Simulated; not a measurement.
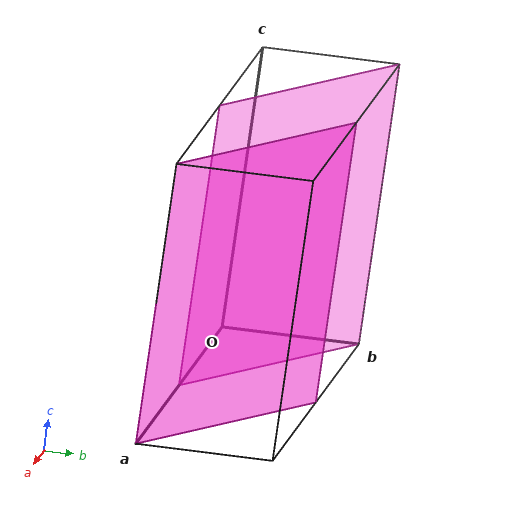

Crystal: CuCl2, the end point of a relaxation with DFT PBE+D3(BJ), scalar-relativistic, plane waves, PAW. Every member of one family of equally spaced planes, hx + ky + lz = a whole number, that cuts the unit cell is shaded (one member passes through the origin O, touching the cell only at an edge or corner). The drawing is computed from the coordinates (standard cell, symmetry found to 0.002 Å).

a = 6.870 Å, b = 3.316 Å, c = 6.574 Å, α = 90.00°, β = 119.48°, γ = 90.00°.

What are the Miller indices?

Answer. (2 1 0); the opposite sign names the same planes. The member next to the origin meets the axes a at 1/2, b at 1, c never.

What is the spacing?

Answer. d = 2.221 Å.

The space group is No. 12, C2/m. How many reflections hkl are equivalent to this one (itself included), and does it occur?

Answer. 4 reflections are equivalent in the Laue class 2/m. The reflection is systematically absent, by the centring.

Timing: a run of the PBE+D3(BJ) cell relaxation behind this (3 atoms in its input) needed 6.4 min of wall time on one thread (processor not recorded). The program was a development build.
